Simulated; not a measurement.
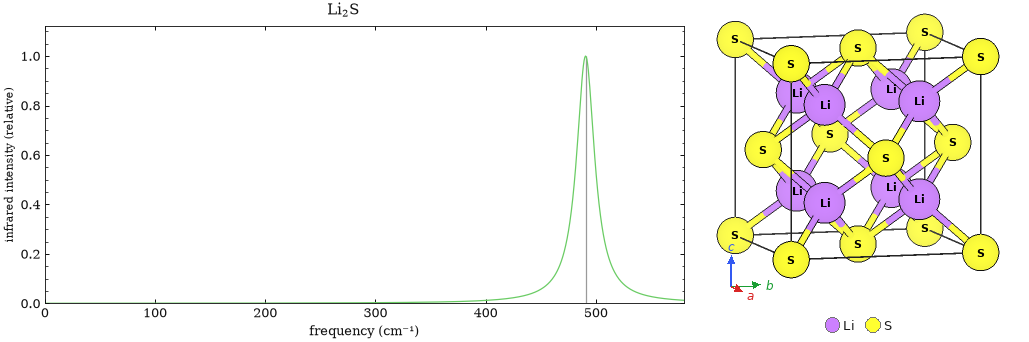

The plot gives the computed infrared spectrum of the zone-centre phonons for Li₂S, space group Fm-3m (No. 225). Lines are broadened by Lorentzians of 20 cm⁻¹ full width; the spectrum is scaled to its strongest line. These are zero-field (TO) frequencies; inactive modes don't show. The conventional cell is drawn beside the plot.

The given structure:
```
CELL_PARAMETERS angstrom
0.00000 2.61140 2.61140
2.61140 0.00000 2.61140
2.61140 2.61140 0.00000
ATOMIC_POSITIONS crystal
Li 0.25000 0.25000 0.25000
Li 0.75000 0.75000 0.75000
S 0.00000 0.00000 0.00000
```

Calculation: infrared-active and silent optical phonons at the zone centre of an insulator with atoms at rest in the given cell, intensity summed over the level, zero macroscopic field, imaginary frequencies are negative; PAW. Level: PBE, no spin polarisation.

| setting | value |
| --- | --- |
| wave cutoff | 420 eV |
| k mesh | 8×8×8 |
| occupations | fixed |
| pressure | 18 GPa |

Q: Which are the strongest infrared lines?

A: The strongest infrared line is at 490.7 cm⁻¹, the only infrared-active level.

The PBE phonon run behind this needed 51 s on one thread (processor not recorded). Command: `dft run input.yaml --threads 1 --pin off --max-ram 1228MiB --backend cpu --events-out ev --progress --plain --runs-dir out`. The program was a development build.
